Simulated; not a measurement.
A series of calculations on AlRu

**1. Scan**

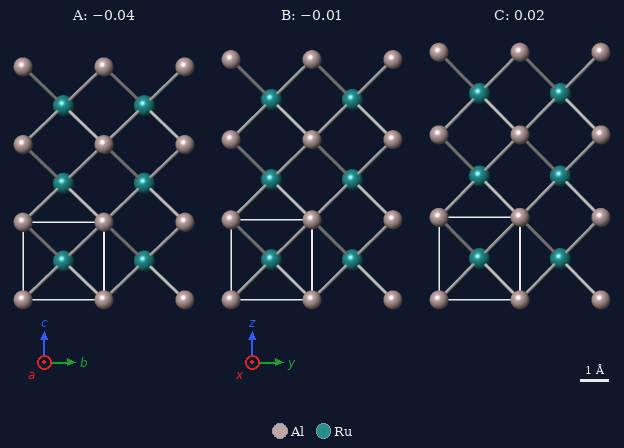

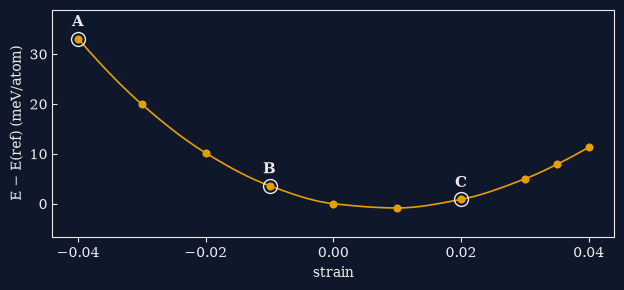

A scan of a crystal of AlRu (Pm-3m): the cell is strained along z alone, with the atoms kept at their fractional coordinates. x, y and z are the Cartesian axes of the input. The lettered frames are marked on the plot. The picture is a ball-and-stick view of the cell of the calculation, repeated 2 × 2 × 3 with one cell outlined, seen along the a axis.

These are results of DFT PBE, scalar-relativistic, plane waves, PAW, not measurements. Set-up: plane-wave cutoff 420 eV; k-point mesh 16 × 16 × 16; occupations gaussian; smearing width 0.15 eV; no spin polarisation. Energies (free energies at the smearing named) are counted from the cell as listed in its source, which wasn't relaxed.

Read off the main features of the energy profile.

Of the computed points the lowest is at the strain 0.01, −0.9 meV/atom. At the ends of the scan the energy is 33.1 meV/atom (−0.04) and 11.3 meV/atom (0.04). The unrelaxed reference is under a pressure of 2.6 GPa, which tilts the curve. The distortion takes the space group from Pm-3m to P4/mmm. At the strain −0.04 the cell of the drawing goes c 2.992 → 2.872 Å.

The computed points:

```tsv
strain	E − E(ref) (meV/atom)
−0.040	33.1
−0.030	19.9
−0.020	10.2
−0.010	3.6
0.000	0.0
0.010	−0.9
0.020	0.9
0.030	5.0
0.035	7.9
0.040	11.3
```

**2. Scan**

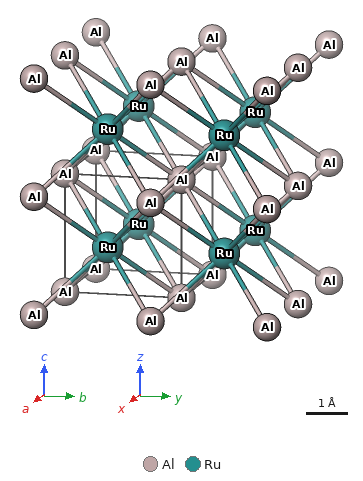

Solid AlRu (Pm-3m): the cell is strained equally along x and y and separately along z, with the atoms kept at their fractional coordinates. x, y and z are the Cartesian axes of the input. The picture shows the reference cell. The picture is a ball-and-stick view of the cell of the calculation, repeated 2 × 2 × 2 with one cell outlined, seen slightly off an axis.

All numbers below come from DFT PBE, scalar-relativistic, plane waves, PAW. (plane-wave cutoff 420 eV; k-point mesh 16 × 16 × 16; occupations gaussian; smearing width 0.15 eV; no spin polarisation). Energies (free energies at the smearing named) are counted from the cell as listed in its source, which wasn't relaxed.

The input:
```yaml
crystal:
  lattice:
    - [2.9916, 0.0, 0.0]
    - [0.0, 2.9916, 0.0]
    - [0.0, 0.0, 2.9916]
  atoms:
    - { symbol: Al, position: [0.0, 0.0, 0.0] }
    - { symbol: Ru, position: [0.5, 0.5, 0.5] }
basis:
  ecutwfc: 420
kpoints:
  mp_grid: { grid: [16, 16, 16] }
hamiltonian:
  xc: pbe
scf:
  occupations: { method: gaussian, width: 0.15 }
output:
  forces: true
  stress: true
  eigenvalues: true
```

Command:
```bash
dft run input.yaml --threads 1 --pin off --max-ram 2560MiB --backend cpu --events-out ev --progress --plain --runs-dir out
```

### What energies does the calculation give on a grid with rows −0.030, −0.015, 0.000, 0.015, 0.030 and columns −0.030, −0.015, 0.000, 0.015, 0.030 (strain along x and y; strain along z)?

Rows: strain along x and y; columns: strain along z; values in meV/atom.

|  | −0.030 | −0.015 | 0.000 | 0.015 | 0.030 |
| --- | --- | --- | --- | --- | --- |
| −0.030 | 99.6 | 72.4 | 52.8 | 40.0 | 33.5 |
| −0.015 | 48.9 | 28.8 | 16.1 | 9.9 | 9.5 |
| 0.000 | 19.9 | 6.5 | 0.0 | −0.3 | 5.0 |
| 0.015 | 10.4 | 3.0 | 2.2 | 7.3 | 17.7 |
| 0.030 | 18.0 | 16.0 | 20.4 | 30.4 | 45.5 |

In pairs of (strain along x and y; strain along z): the lowest computed point lies at (0.000, 0.015) (−0.3 meV/atom), the highest at (−0.030, −0.030) (99.6 meV/atom). The valley is tilted: raising the in-plane strain is made harder by raising the strain along z. Over the ranges scanned the energy rises more along the first axis, the in-plane strain. The pressure runs from −13.1 GPa at (0.030, 0.030) to 26.5 GPa at (−0.030, −0.030).

As a map, interpolated between the computed points (dots):

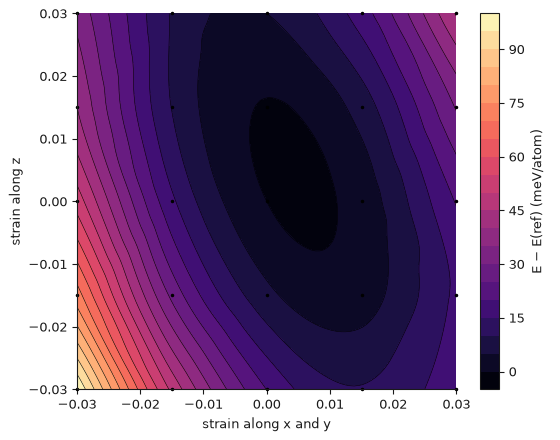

**3. Energy map**

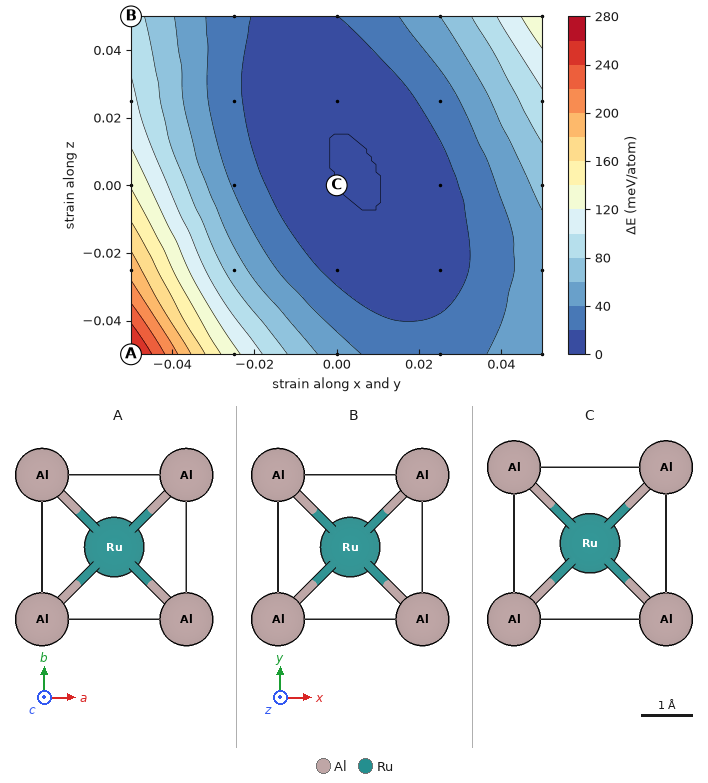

A crystal of AlRu (Pm-3m): the cell is strained equally along x and y and separately along z, with the atoms kept at their fractional coordinates. x, y and z are the Cartesian axes of the input. The map is interpolated between the computed points (dots). The lettered frames are marked on it. The picture is a ball-and-stick view of the cell of the calculation, seen along the c axis.

The calculation used DFT PBE, scalar-relativistic, plane waves, PAW. Set-up: plane-wave cutoff 420 eV; k-point mesh 16 × 16 × 16; occupations gaussian; smearing width 0.15 eV; no spin polarisation. Energies (free energies at the smearing named) are counted from the cell as listed in its source, which wasn't relaxed.

Question: Where is the lowest point of the map, and what else does it tell?

Answer: In pairs of (strain along x and y; strain along z): the lowest computed point lies at (0.000, 0.000) (0.0 meV/atom), the highest at (−0.050, −0.050) (270.9 meV/atom). The valley is tilted: raising the in-plane strain is made harder by raising the strain along z. Over the ranges scanned the energy rises more along the first axis, the in-plane strain. The pressure runs from −20.2 GPa at (0.050, 0.050) to 48.7 GPa at (−0.050, −0.050). The frames lie at A (−0.050, −0.050): 270.9 meV/atom, B (−0.050, 0.050): 88.5 meV/atom, C (0.000, 0.000): 0.0 meV/atom.

The computed points:

Rows: strain along x and y; columns: strain along z; values in meV/atom.

|  | −0.050 | −0.025 | 0.000 | 0.025 | 0.050 |
| --- | --- | --- | --- | --- | --- |
| −0.050 | 270.9 | 192.6 | 138.5 | 104.8 | 88.5 |
| −0.025 | 126.2 | 71.0 | 38.1 | 24.0 | 25.7 |
| 0.000 | 50.0 | 14.6 | 0.0 | 2.6 | 19.7 |
| 0.025 | 30.1 | 11.7 | 12.7 | 29.6 | 59.7 |
| 0.050 | 56.2 | 52.2 | 66.5 | 95.6 | 136.8 |

Cost: 57 of the runs behind this (PBE single point; inputs of 2 atoms) needed 1.5 to 9.9 s of wall time each (median 5 s), on one thread of various AMD EPYC and Intel Xeon processors. The hosts were shared, so the times are rough. The program was a development build.
